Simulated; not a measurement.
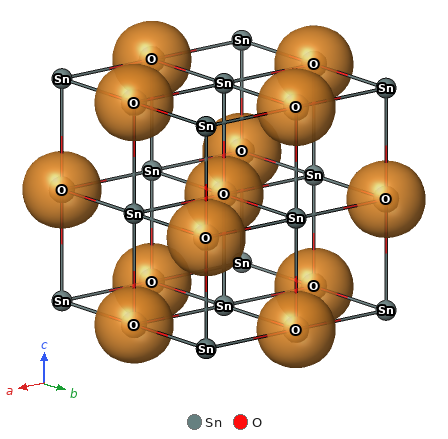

*SnO. Isosurface of the ELF at 0.65 (orange), seen at an oblique angle. Core shells and regions of very low density are left out. Sticks mark near contacts.*

Space group Fm-3m; changed on purpose from its base cell (Se replaced by O, lengths x 0.875, strained and moved within the space group); computed pressure about −9 GPa in this cell.

Computed with DFT PBEsol, scalar-relativistic, plane waves, PAW.

Core electrons are frozen (PAW), and the valence fields are smoothed inside the atomic spheres.

Question: Describe the localisation domains.

Answer: At this value the surface marks out four regions wrapped around O (the valence shell of each), counted in one cell of 8 atoms. Regions shared between cells count once.

Values along some short contacts:
Sn–O (2.62 Å): the ELF is about 0.20 at the midpoint: no shared electron pair shows on this line.

Question: Metal or insulator at this level of theory?

Answer: It is gapped, with a Kohn–Sham gap of 0.69 eV on the k-point mesh (the band edges may lie off the mesh, which would make the gap smaller).

Cost: the PBEsol single point behind this (2 atoms in its input) needed 3.6 s on one thread (processor not recorded). The command was `dft run input.yaml --threads 1 --pin off --max-ram 1331MiB --backend cpu --events-out ev --progress --plain --runs-dir out`. The program was a development build.
